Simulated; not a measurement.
# Run report: Ba7Ti8SiO24, single-point calculation (part 1 of 2)

- system: Ba7Ti8SiO24 (defect cell, 40 atoms in the cell)
- method: DFT PBE, scalar-relativistic, plane waves, PAW, spin-polarised

The structure derives from an entry of the Crystallography Open Database.

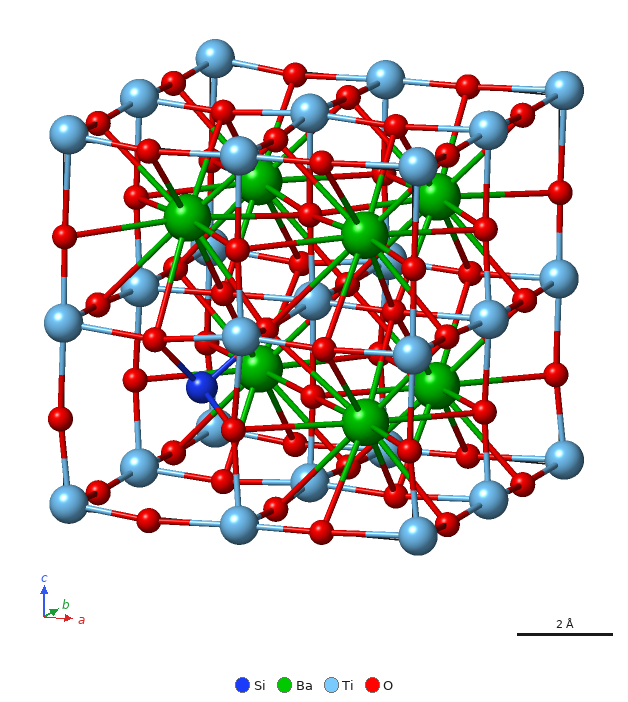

The structure as given in the input (ball-and-stick view of the cell of the calculation, seen slightly off an axis). An atom can appear more than once, as a periodic image.

**The input**
```yaml
crystal:
  lattice:
    - [8.012, 0.0, 0.0]
    - [0.0, 8.012, 0.0]
    - [0.0, 0.0, 8.012]
  atoms:
    - { symbol: Si, position: [0.3203421546, 0.1796833649, 0.3199946037], spin: 0.2 }
    - { symbol: Ba, position: [0.2491809773, 0.2508185839, 0.7586424419] }
    - { symbol: Ba, position: [0.2491619433, 0.741211279, 0.2488371314] }
    - { symbol: Ba, position: [0.2459616737, 0.7448114765, 0.7549829748] }
    - { symbol: Ba, position: [0.7589318555, 0.2508609362, 0.2489305016] }
    - { symbol: Ba, position: [0.7552526253, 0.2540631754, 0.7549561014] }
    - { symbol: Ba, position: [0.7552077072, 0.7447367296, 0.245659247] }
    - { symbol: Ba, position: [0.758513656, 0.7415008406, 0.7582797648] }
    - { symbol: Ti, position: [0.0157167074, -0.0021249564, 0.0154751709] }
    - { symbol: Ti, position: [0.0018278997, -0.0055466779, 0.5052470072] }
    - { symbol: Ti, position: [0.0130633181, 0.4868723168, 0.0127782247] }
    - { symbol: Ti, position: [0.0157157912, 0.4842464855, 0.5018411324] }
    - { symbol: Ti, position: [0.5055024139, -0.0054658198, 0.0014738217] }
    - { symbol: Ti, position: [0.5152193521, -0.0151973321, 0.5149103674] }
    - { symbol: Ti, position: [0.502139131, 0.4842892892, 0.015449827] }
    - { symbol: Ti, position: [0.5053393681, 0.4982036964, 0.5052413413] }
    - { symbol: O, position: [0.2436369168, 0.000210557, -0.0098734195], spin: 0.2 }
    - { symbol: O, position: [0.2506779321, 0.0242832898, 0.4754382986], spin: 0.2 }
    - { symbol: O, position: [0.2440382914, 0.5086748785, -0.0090842879], spin: 0.2 }
    - { symbol: O, position: [0.2436762603, 0.5096759539, 0.4994416113], spin: 0.2 }
    - { symbol: O, position: [0.7367283915, 0.0051094475, -4.88849e-05] }
    - { symbol: O, position: [0.7441897091, 0.0041007522, 0.4956594914] }
    - { symbol: O, position: [0.7403853661, 0.5038498495, -0.0040954509] }
    - { symbol: O, position: [0.7366270063, 0.4997084276, 0.494678832] }
    - { symbol: O, position: [-0.0086731737, 0.2559141664, -0.0089823772], spin: 0.2 }
    - { symbol: O, position: [-0.0096067656, 0.2564044676, 0.4995195277], spin: 0.2 }
    - { symbol: O, position: [-0.0038451379, 0.7597581825, -0.0040837138] }
    - { symbol: O, position: [0.0003570734, 0.7633259954, 0.4946844363] }
    - { symbol: O, position: [0.4997741354, 0.2563981295, -0.0098264385], spin: 0.2 }
    - { symbol: O, position: [0.4757624218, 0.2492899195, 0.4754029859], spin: 0.2 }
    - { symbol: O, position: [0.4950938346, 0.7633269278, 4.55102e-05] }
    - { symbol: O, position: [0.4958091569, 0.7558596386, 0.4955621425] }
    - { symbol: O, position: [-0.0096031414, 0.0002645495, 0.2433421227], spin: 0.2 }
    - { symbol: O, position: [0.0004111921, 0.0050466907, 0.7364056679] }
    - { symbol: O, position: [-0.0086409792, 0.5086758392, 0.2437875317], spin: 0.2 }
    - { symbol: O, position: [-0.0039016926, 0.5038673511, 0.7400567361] }
    - { symbol: O, position: [0.4757760815, 0.0242516061, 0.2504399786], spin: 0.2 }
    - { symbol: O, position: [0.4957747456, 0.0042344621, 0.7439172699] }
    - { symbol: O, position: [0.4996894383, 0.5096877429, 0.2433121955], spin: 0.2 }
    - { symbol: O, position: [0.4950340255, 0.499706698, 0.7364596769] }
magnetization:
  spin_polarized: true
basis:
  ecutwfc: 420
  fft_grid_basis: typed
kpoints:
  mp_grid: { grid: [2, 2, 2] }
hamiltonian:
  xc: pbe
  pseudopotentials: { kind: paw }
scf:
  occupations: { method: gaussian, width: 0.05 }
output:
  forces: true
  stress: false
  eigenvalues: true
  bader: true
  write_density: true
  volumetric_format: npy
  populations: true
```

Hardware: 4 threads of Arm Neoverse V2, 24 GiB of memory available, shared host.

Launched with:
```bash
dft run input.yaml --threads 4 --pin off --max-ram 10240MiB --backend cpu --events-out ev --progress --plain --runs-dir out
```

**Output**
```
Engine: dft, aarch64-unknown-linux-gnu
Pseudopotentials: kind: paw
Pseudopotential: Si, paw, valence charge 4, recommended cutoff 420 eV (normal), Si.paw
Pseudopotential: Ba, paw, valence charge 10, recommended cutoff 420 eV (normal), Ba.paw
Pseudopotential: Ti, paw, valence charge 12, recommended cutoff 420 eV (normal), Ti.paw
Pseudopotential: O, paw, valence charge 6, recommended cutoff 420 eV (normal), O.paw
Functional definition: PBE
  parameter kappa = 0.804
  parameter beta = 0.06672455060314922
  exchange = pbe_x(kappa = kappa, mu = beta*pi^2/3)
  correlation = pbe_c(beta = beta)
Crystal: 40 atoms, lattice volume = 514.307 Å³
Basis set: ecut = 420 eV, 10059 PW (Γ), exchange–correlation on 108×108×108 points (8 copies of the dense FFT grid, shifted against one another)
Bands: 199, of which v1, the nominal top of the filled ones, is band 157 counted from 1 (156 counted from 0)
Symmetry: 1 space group operations
Space group: P1 (ITA 1), of the structure as read, at distance tolerance 8.0e-5 Å
Magnetic group: BNS 1.1 (UNI 1), of the structure as read, at distance tolerance 8.0e-5 Å
k-points: 8
Non-local potential: Si, projectors of the file, l = 0: 2, l = 1: 2, l = 2: 2
Non-local potential: Ba, projectors of the file, l = 0: 3, l = 1: 2, l = 2: 2, l = 3: 2
Non-local potential: Ti, projectors of the file, l = 0: 3, l = 1: 2, l = 2: 3, l = 3: 1
Non-local potential: O, projectors of the file, l = 0: 2, l = 1: 2, l = 2: 1
PAW form: soft (Blöchl's): semilocal exchange-correlation on the pseudo side does not see the compensation charge
PAW one-centre angular grid: Si, 110 points (default); XC on 64 Gauss nodes
PAW one-centre angular grid: Ba, 194 points (default); XC on 64 Gauss nodes
PAW one-centre angular grid: Ti, 590 points (default); XC on 64 Gauss nodes
PAW one-centre angular grid: O, 110 points (default); XC on 64 Gauss nodes
Initial density: superposition of atomic densities (chi_scale 0.1, normalization cell, long waves kept (reshape's long-wave potential 0.20 eV rms))
Starting moments: Σ|m| = 2.6 μB on 13 of 40 sites
Initial wavefunctions: pseudopotential atomic-orbital guess
Functional: x = pbe(κ = 0.804, μ = 0.2195149727645171), c = pbe(β = 0.06672455060314922)
SCF iter   1: F=—  HF=-75953.133532 eV  |F-HF|=—  |Δ(HF+E_count)|=         —  Δρ=4.14e-2 (↑4.14e-2 ↓3.14e-2)  dr2=7.04e1  dr2_m=3.17e-1  M=0.157 μB ∫|m|=0.463 μB  β_m=0.30  ethr=3.10e-3  ⟨swp⟩=6.1  Hψ=13931  notcnv=0  defer=93
Mixer restart at iter 1: flushing history
preconditioner: auto → Kerker (q_TF=auto, 2.513 Å⁻¹)  [metal: Δε(μ)=0.006 eV  Ē_g=11.245 eV  σ=0.050 eV  W_gap=0.06  n_scr=146 (ndim 8)  ℏωp=25.2 eV  f_vac=0.000  D(μ)=17.88/eV (n_scr^D=146)]
spin=Collinear: Kerker preconditioning applied to the charge; magnetization (m = ρ↑ − ρ↓) channel mixes plain (no charge-response kernel on spin).
SCF iter   2: F=—  HF=-75946.225142 eV  |F-HF|=—  |Δ(HF+E_count)|=    6.91e0  Δρ=2.14e-2 (↑2.14e-2 ↓1.87e-2)  dr2=2.82e1  dr2_m=1.65e-1  M=0.262 μB ∫|m|=0.462 μB  β_m=0.42  ethr=3.10e-3  ⟨swp⟩=2.8  Hψ=4966  notcnv=0  defer=532
SCF iter   3: F=—  HF=-75954.416052 eV  |F-HF|=—  |Δ(HF+E_count)|=    8.19e0  Δρ=1.39e-2 (↑1.28e-2 ↓1.39e-2)  dr2=9.58e0  dr2_m=4.50e-2  M=0.000 μB ∫|m|=0.236 μB  β_m=0.61  ethr=3.10e-3  ⟨swp⟩=2.9  Hψ=3924  notcnv=0  defer=517
SCF iter   4: F=—  HF=-75959.067985 eV  |F-HF|=—  |Δ(HF+E_count)|=    4.65e0  Δρ=8.14e-3 (↑8.14e-3 ↓8.02e-3)  dr2=2.45e0  dr2_m=6.72e-4  M=-0.000 μB ∫|m|=0.058 μB  β_m=0.58  ethr=3.05e-3  ⟨swp⟩=3.0  Hψ=5784  notcnv=0  defer=554
SCF iter   5: F=—  HF=-75958.378786 eV  |F-HF|=—  |Δ(HF+E_count)|=   6.89e-1  Δρ=4.10e-3 (↑3.92e-3 ↓4.10e-3)  dr2=6.32e-1  dr2_m=1.23e-3  M=0.000 μB ∫|m|=0.018 μB  β_m=0.67  ethr=7.79e-4  ⟨swp⟩=3.0  Hψ=4528  notcnv=0  defer=554
SCF iter   6: F=—  HF=-75958.421793 eV  |F-HF|=—  |Δ(HF+E_count)|=   4.30e-2  Δρ=3.42e-3 (↑3.19e-3 ↓3.42e-3)  dr2=3.60e-1  dr2_m=6.70e-4  M=0.000 μB ∫|m|=0.018 μB  β_m=0.69  ethr=2.01e-4  ⟨swp⟩=3.8  Hψ=4814  notcnv=0  defer=536
SCF iter   7: F=—  HF=-75958.537421 eV  |F-HF|=—  |Δ(HF+E_count)|=   1.16e-1  Δρ=1.79e-3 (↑1.69e-3 ↓1.79e-3)  dr2=1.75e-1  dr2_m=1.31e-4  M=0.000 μB ∫|m|=0.013 μB  β_m=0.85  ethr=1.15e-4  ⟨swp⟩=2.0  Hψ=4435  notcnv=0  defer=536
SCF iter   8: F=—  HF=-75958.533741 eV  |F-HF|=—  |Δ(HF+E_count)|=   3.68e-3  Δρ=1.07e-3 (↑1.01e-3 ↓1.07e-3)  dr2=5.51e-2  dr2_m=3.01e-5  M=0.000 μB ∫|m|=0.007 μB  β_m=0.85  ethr=5.57e-5  ⟨swp⟩=2.5  Hψ=3664  notcnv=0  defer=536
SCF iter   9: F=—  HF=-75958.530153 eV  |F-HF|=—  |Δ(HF+E_count)|=   3.59e-3  Δρ=6.20e-4 (↑6.17e-4 ↓6.20e-4)  dr2=1.98e-2  dr2_m=3.71e-6  M=0.000 μB ∫|m|=0.003 μB  β_m=0.77  ethr=1.75e-5  ⟨swp⟩=2.0  Hψ=5886  notcnv=0  defer=542
SCF iter  10: F=—  HF=-75958.527144 eV  |F-HF|=—  |Δ(HF+E_count)|=   3.01e-3  Δρ=2.55e-4 (↑2.47e-4 ↓2.55e-4)  dr2=3.04e-3  dr2_m=1.80e-6  M=0.000 μB ∫|m|=0.001 μB  β_m=0.85  ethr=6.31e-6  ⟨swp⟩=2.0  Hψ=4700  notcnv=0  defer=551
SCF iter  11: F=—  HF=-75958.526626 eV  |F-HF|=—  |Δ(HF+E_count)|=   5.18e-4  Δρ=1.20e-4 (↑1.20e-4 ↓1.19e-4)  dr2=4.02e-4  dr2_m=2.98e-7  M=0.000 μB ∫|m|=0.001 μB  β_m=0.84  ethr=9.68e-7  ⟨swp⟩=2.0  Hψ=4718  notcnv=0  defer=554
SCF iter  12: F=—  HF=-75958.526659 eV  |F-HF|=—  |Δ(HF+E_count)|=   3.35e-5  Δρ=5.43e-5 (↑5.43e-5 ↓5.33e-5)  dr2=9.36e-5  dr2_m=9.32e-8  M=0.000 μB ∫|m|=0.001 μB  β_m=0.83  ethr=1.28e-7  ⟨swp⟩=2.1  Hψ=5693  notcnv=0  defer=551
SCF iter  13: F=—  HF=-75958.525437 eV  |F-HF|=—  |Δ(HF+E_count)|=   1.22e-3  Δρ=3.28e-5 (↑3.26e-5 ↓3.28e-5)  dr2=3.25e-5  dr2_m=1.83e-8  M=0.000 μB ∫|m|=0.000 μB  β_m=0.79  ethr=2.98e-8  ⟨swp⟩=2.0  Hψ=5696  notcnv=0  defer=554
SCF iter  14: F=—  HF=-75958.525436 eV  |F-HF|=—  |Δ(HF+E_count)|=   9.95e-7  Δρ=1.64e-5 (↑1.63e-5 ↓1.64e-5)  dr2=1.13e-5  dr2_m=4.07e-9  M=0.000 μB ∫|m|=0.000 μB  β_m=0.89  ethr=1.03e-8  ⟨swp⟩=2.0  Hψ=5696  notcnv=0  defer=551
SCF iter  15: F=—  HF=-75958.525436 eV  |F-HF|=—  |Δ(HF+E_count)|=   2.61e-7  Δρ=1.71e-5 (↑1.71e-5 ↓1.71e-5)  dr2=7.59e-6  dr2_m=2.24e-10  M=0.000 μB ∫|m|=0.000 μB  β_m=0.74  ethr=3.60e-9  ⟨swp⟩=2.0  Hψ=5696  notcnv=0  defer=551
SCF iter  16: F=—  HF=-75958.525435 eV  |F-HF|=—  |Δ(HF+E_count)|=   1.17e-6  Δρ=4.75e-6 (↑4.74e-6 ↓4.75e-6)  dr2=1.01e-6  dr2_m=4.25e-10  M=0.000 μB ∫|m|=0.000 μB  β_m=0.81  ethr=2.42e-9  ⟨swp⟩=2.0  Hψ=5578  notcnv=0  defer=551
SCF iter  17: F=—  HF=-75958.525435 eV  |F-HF|=—  |Δ(HF+E_count)|=   1.16e-7  Δρ=2.41e-6 (↑2.41e-6 ↓2.38e-6)  dr2=1.87e-7  dr2_m=7.70e-11  M=0.000 μB ∫|m|=0.000 μB  β_m=0.81  ethr=3.23e-10  ⟨swp⟩=2.0  Hψ=5696  notcnv=0  defer=551
SCF iter  18: F=—  HF=-75958.525435 eV  |F-HF|=—  |Δ(HF+E_count)|=   3.84e-9  Δρ=1.99e-6 (↑1.99e-6 ↓1.99e-6)  dr2=1.09e-7  dr2_m=1.15e-11  M=0.000 μB ∫|m|=0.000 μB  β_m=0.71  ethr=5.94e-11  ⟨swp⟩=2.0  Hψ=5696  notcnv=0  defer=551
SCF iter  19: F=-75958.525435 eV  HF=-75958.525435 eV  |F-HF|=5.15e-9  |Δ(HF+E_count)|=   1.09e-8  Δρ=6.76e-7 (↑6.67e-7 ↓6.76e-7)  dr2=1.74e-8  dr2_m=3.59e-12  M=0.000 μB ∫|m|=0.000 μB  ethr=3.18e-11  ⟨swp⟩=13.8  Hψ=17665  notcnv=0
SCF 1 converged in 19 iterations: F = -75958.525435 eV  dr2 = 1.74e-8
  greatest PAW one-centre occupation: 0.999 electrons in one spin orbital (limit 2), on the Ti atom at site 15 (counted from 0), in its partial waves of l = 0
```

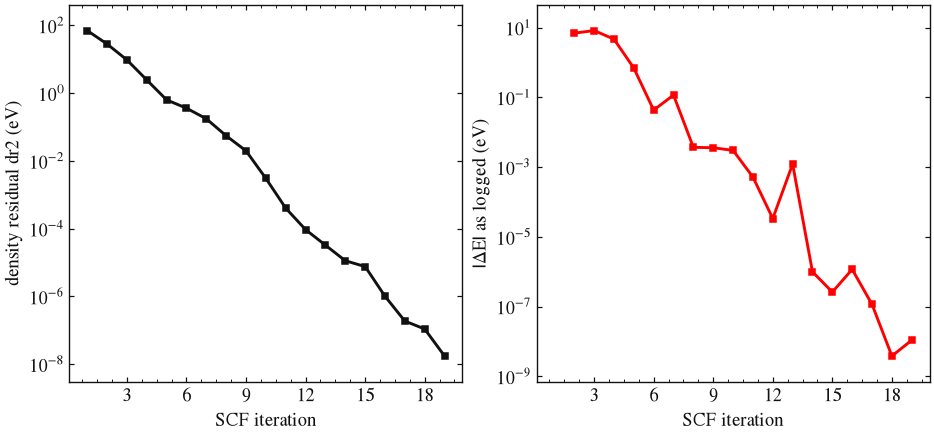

Convergence of the self-consistent field: density residual dr2 and size of the energy change against the SCF iteration. The residual falls at every step.

```
WARN: the starting moments were not kept: the SCF closed with an absolute magnetisation of 3.3e-6 μB, where they sum to 2.6 μB in size (13 sites). That is at most 0.1 of that sum. Measured as dr2_m measures the in/out step, that magnetisation stands 3.5e-13 eV from none, at or under the dr2_threshold of 1.0e-7 eV: it is no larger than a step whose dr2_m would equal this threshold. The system may hold no moment; this SCF shows only that its start led to no more than that. To try another start: raise the starting moments (crystal.atoms[].spin, magnetization.per_species, magnetization.initial_magnetization, or on a non-collinear deck that types none of these the spinor_matrix: blocks that start its atoms; where the total moment is fixed, keep their sum and leave initial_magnetization as it is; typed ones take the place of any that the run laid by itself, positive ones on a crystal's lanthanoids without a Hubbard term where scf.initial_density.shell_occupations: [] is typed) or, if the notice of its spin-set hold's release reads "site moments contracting" or "site moments show no strong build", lengthen the hold (scf.mixing.spin_hold: { on: { confirm: 4 } }). Each may lead to a state that holds a moment. A second SCF, from the converged charge density, with the starting moments and any scf.initial_density.shell_occupations laid on it anew, would have followed, and was not run: the deck does not ask for one (magnetization.retry_lost_moments is false, the default). To let it run, set magnetization.retry_lost_moments: true and run the deck again, where that key's refused combinations let it; where memory then withholds it, that run's warning says so.
SCF converged after 19 iterations
Magnetization: 0.0000 μB (157.0000 up, 157.0000 down)
Absolute magnetization: 0.0000 μB (∫|ρ↑−ρ↓|, with the PAW one-centre terms)
Spin contamination: 0.0000 ħ² per cell (⟨S²⟩ above its minimum at these occupations)
Per-site moments (μB) at R_I (Å): [(-8.037068739171335e-8, 0.7619490166415368), (3.852124209310606e-9, 1.1276614651142345), (3.817401210717876e-9, 1.1275533250404166), (5.449105161974274e-9, 1.1032220563487454), (4.3859186974081e-9, 1.1275642821766139), (6.3331369026938e-9, 1.1033757424014612), (6.371577676484673e-9, 1.103554875167047), (8.730059179484622e-10, 1.1121941006517786), (7.526855952756067e-8, 0.7577649454004611), (1.2522630738631549e-8, 0.7646769623512366), (5.809328359301902e-8, 0.7700438897495403), (7.83084700956369e-8, 0.7576817314160189), (1.261662404434916e-8, 0.7649168953926557), (1.2327743622691343e-8, 0.7620473712356902), (7.754692201133798e-8, 0.7577807233268111), (1.160258688566305e-8, 0.7649397827833057), (-9.50424355376835e-8, 0.7579485282461245), (-1.245896762148987e-9, 0.762040271693557), (-9.367535494129179e-8, 0.7701509281032725), (-9.388685138754313e-8, 0.7581125315606057), (-2.990586454675518e-8, 0.7650056769178164), (4.7754541754943905e-8, 0.7620790223470094), (-1.6942044350363646e-8, 0.7926776475625253), (-2.876916311993694e-8, 0.7652069318795458), (-9.22123774086697e-8, 0.7700438897495403), (-9.782369549227486e-8, 0.7576817314160189), (-1.327139825258846e-8, 0.792256940075698), (-2.7219129570362078e-8, 0.7646769623512366), (-9.902893471563032e-8, 0.757827726455592), (-1.336789041299219e-9, 0.7619490166415368), (-2.5187377387148836e-8, 0.7649168953926557), (5.313249597749205e-8, 0.7620473712356902), (-9.294913844827912e-8, 0.7577649454004611), (-2.5197988746154054e-8, 0.7647839464604603), (-9.503363681345774e-8, 0.7702148219413526), (-1.3802566827738892e-8, 0.7926128533131767), (1.831599140001188e-9, 0.7619797362939087), (4.953187161449398e-8, 0.7622897712620629), (-9.592606248826459e-8, 0.7577807233268111), (-2.5322418106365535e-8, 0.7649397827833057)]
Free energy (F): -75958.525435 eV
Harris-Foulkes:  -75958.525435 eV  (|F-HF|=5.15e-9)
Internal energy: -75958.525435 eV  (E = F + TS)
E sigma→0 (E₀):  -75958.525435 eV
Fermi energy:    11.675648 eV
--- Per-component energies (eV) ---
  E_band       = -1284.235069
  E_kinetic    = 7641.546965
  E_local      = -17558.343550  (includes V_loc(G=0)·N_el)
  E_nonlocal   = 1601.986734
  E_hartree    = 6876.412774
  E_xc         = -3817.341687
  E_vxc        = -4277.945341  (∫ρ·V_xc dr)
  E_paw        = -49247.087675  (= ΣΔE_a)
  E_vpaw       = -2444.366382  (= ΣTr[D̂ρ^β])
  E_aug_tail   = 0.058795  (compensation charges beyond the density's cutoff)
  E_ewald      = -21455.757791
  E_smearing   = -0.000000  (= −TS)
  E_closure    = 0.000000  (closes the sum)
  Σ components = -75958.525435   (vs F -75958.525435, Δ=0.00e0)
```

Cost: the run behind this (40 atoms in its input) took 2.6 min on 4 threads of Arm Neoverse V2. The machine was shared with other jobs. The program was a development build.
